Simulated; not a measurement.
YGe. A set of calculations on one system.

Space group Cmcm. The cell comes from a database of computed structures, not from a measurement.

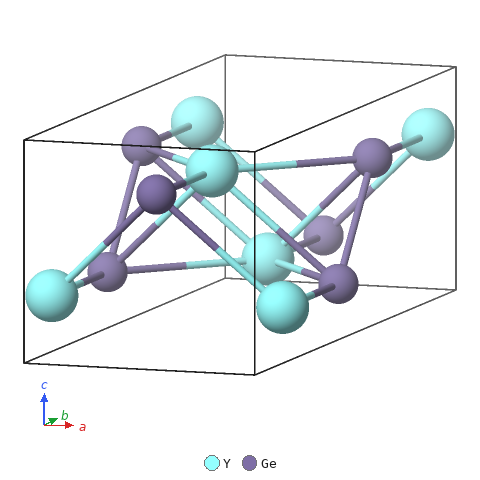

The conventional cell.

```cif
data_structure
_symmetry_space_group_name_H-M 'P 1'
_symmetry_Int_Tables_number 1
_cell_length_a 4.2826
_cell_length_b 10.7244
_cell_length_c 3.9546
_cell_angle_alpha 90.000
_cell_angle_beta 90.000
_cell_angle_gamma 90.000
_cell_volume 181.63
loop_
_atom_site_label
_atom_site_type_symbol
_atom_site_fract_x
_atom_site_fract_y
_atom_site_fract_z
_atom_site_occupancy
Y1 Y 0.00000 0.86139 0.75000 1
Y2 Y 0.50000 0.36139 0.75000 1
Y3 Y 0.50000 0.63861 0.25000 1
Y4 Y 0.00000 0.13861 0.25000 1
Ge1 Ge 0.00000 0.58438 0.75000 1
Ge2 Ge 0.50000 0.08438 0.75000 1
Ge3 Ge 0.50000 0.91562 0.25000 1
Ge4 Ge 0.00000 0.41562 0.25000 1
```

Level of theory: DFT PBE, scalar-relativistic, plane waves, PAW.

Core electrons are frozen (PAW), so the maps are meaningful between the atoms, not at the nuclei.

Part 1: Bonding charge

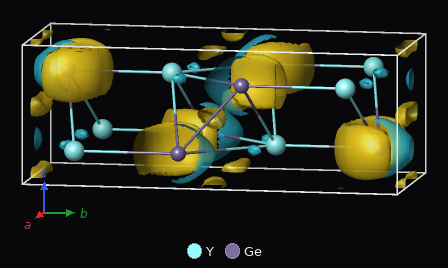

Deformation density (self-consistent density less superposed neutral spherical atoms): yellow surfaces at +0.03 and cyan ones at −0.03 e/Å³, in the conventional cell seen slightly off an axis (the regions close to the nuclei are left out). Cores are masked to 1.0 Å (Y) and 0.8 Å (Ge).

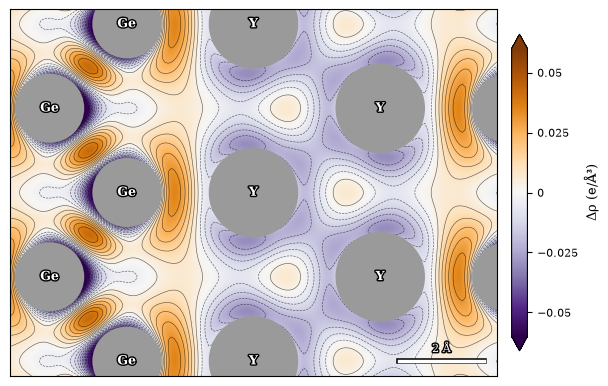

The same field as a map on the (100) plane of the conventional cell, with grey discs over the atomic cores.

Where does charge go when the atoms form this crystal?

Ge–Ge (2.68 Å): Δρ is +0.04 e/Å³ at the midpoint.
- Ge–Y (2.97 Å): Δρ is +0.017 e/Å³ at the midpoint.
- Y–Y (3.57 Å): Δρ is −0.018 e/Å³ at the midpoint.
- Over the whole cell, outside the masked cores, the largest gain, 0.04 e/Å³, lies 1.3 Å from a germanium nucleus, and the largest loss lies at the edge of the masked core of Ge.
- The rearranged charge, half the integral of |Δρ|, is about 0.18 e an atom.
- Bader charges: Y +1.41 and Ge −1.41 e. Among metals such charges hang on how the charge between the atoms is shared out.

Part 2: States by energy

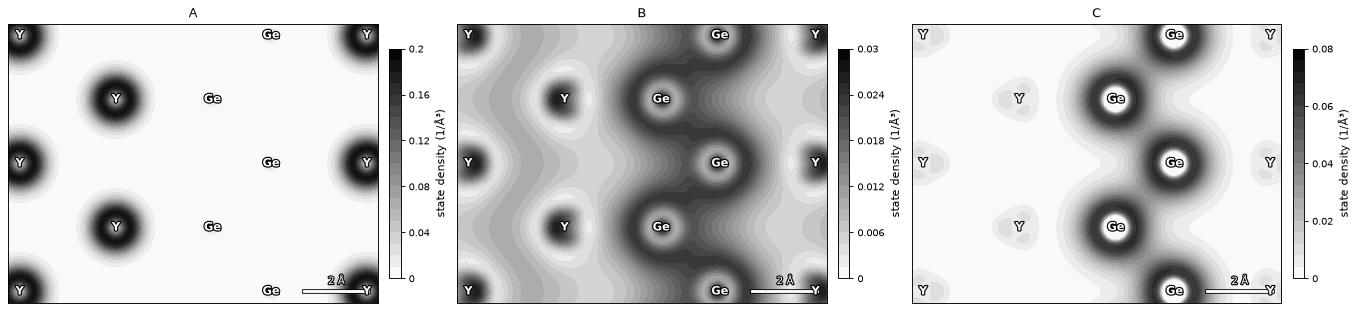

YGe: densities of the states in three energy windows, on the (100) plane of the conventional cell.

The windows, about the Fermi level, are −22.69 to −22.27 eV, −10.8 to −6.3 eV and −4.7 to −3.1 eV. Which panel shows which?

Panel A: −22.69 to −22.27 eV, a separate group of bands (semicore or deep states), mainly Y 4p (over 95 %).
Panel B: −4.7 to −3.1 eV, the lower third of the occupied valence band, mainly Ge 4p (60 %), Y 4d (20 %) and Y 5s (15 %).
Panel C: −10.8 to −6.3 eV, a separate group of bands, mainly Ge 4s (60 %), Y 4d (15 %) and Ge 4p (10 %).
The characters are Löwdin shares on a minimal set of atomic orbitals. At the bottom of an sp band the diffuse p orbitals of such a set take a share of s-like charge between the atoms, so the p share there is overstated.

Part 3: Moving an atom

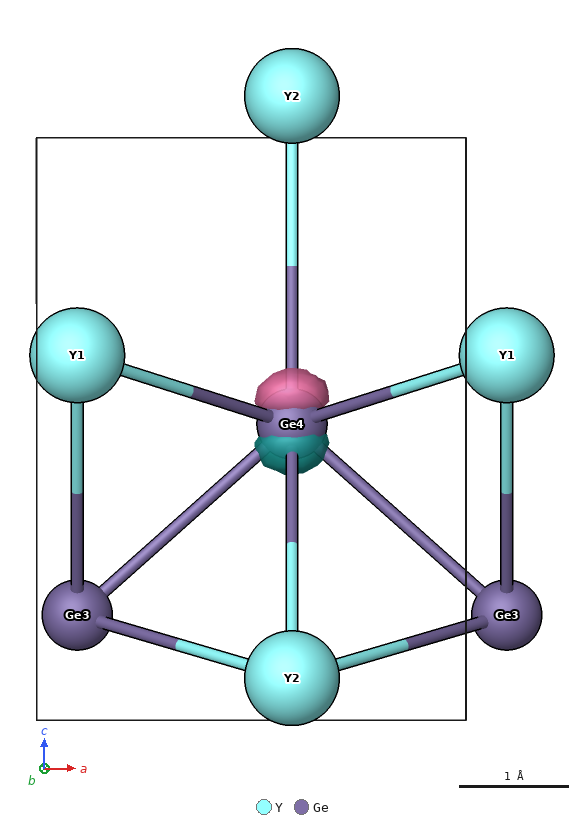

YGe: one atom of the 4-atom cell (and its periodic copies) was moved a little. Density after less density before, teal at +2 and pink at −2 e/Å³, seen along the b axis; cell a = 3.95 Å, b = 4.28 Å, c = 5.77 Å, α = 111.77°, β = 90.00°, γ = 90.00°. The lobes lie largely inside the PAW sphere, where the density is a smoothed one.

Find the displaced atom and its direction.

Ge4 moved towards the teal lobe, downwards in the picture. In the run the shift was 0.05 Å along [0 −1 −2] in the axes of the cell drawn.

How much does the computed force on the atom change?

The force on it changes by 0.34 eV/Å along the move, against it: a stiffness of about 6.9 eV/Å² for this sublattice shift.

Run times: 73 s (base cell), 25 s (state densities) and 83 s (moved atom), on 1 thread of Arm Neoverse N1, with other jobs on the host.
